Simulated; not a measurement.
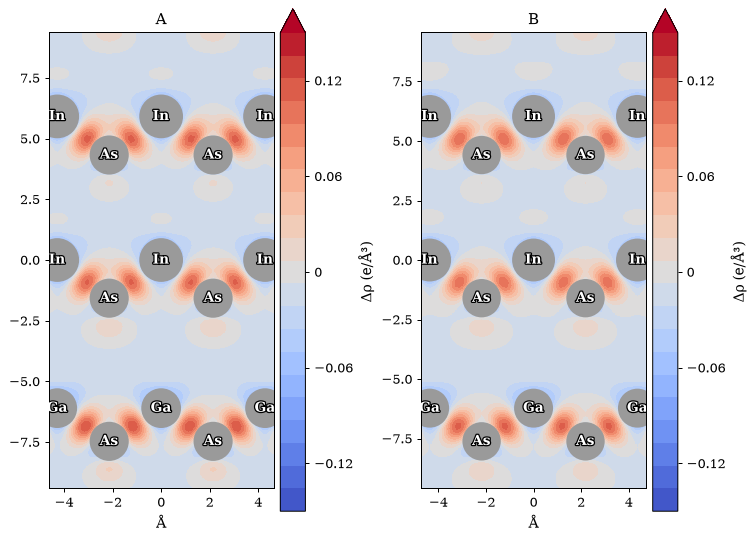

In₂GaAs₃: deformation density on the (010) plane of the conventional cell at two volumes, with the same fractional coordinates and one colour scale. Grey discs cover the cores. Panel B has 106 % of the volume of panel A.

Space group I-4m2. No gap opens at this level; semilocal functionals can close small gaps. The cell comes from a database of computed structures, not from a measurement.

Theory: DFT PBE, scalar-relativistic, plane waves, PAW.

### How do bonds, bonding charge and pressure respond to this change of volume?

From A to B, As–Ga goes from 2.54 to 2.59 Å, and Δρ at its midpoint from +0.114 to +0.106 e/Å³.
- From A to B, As–In goes from 2.66 to 2.71 Å, and Δρ at its midpoint from +0.093 to +0.088 e/Å³.
- The pressure is −0.2 GPa in A and −2.8 GPa in B.
- Bader charges in A: In +0.73, Ga +0.67 and As −0.71 e; in B: In +0.72, Ga +0.65 and As −0.70 e.
- The rearranged charge is 0.24 e an atom in A and 0.24 e in B.

Run times: two timed runs behind this (inputs of 6 atoms) took 37 s of wall time each, on 2 threads of Intel Xeon 6975P-C (Granite Rapids). Launch command: `dft run input.yaml --threads 2 --pin off --max-ram 4096MiB --backend cpu --events-out ev --progress --plain --runs-dir out`. The hosts were shared, and the program was a development build.
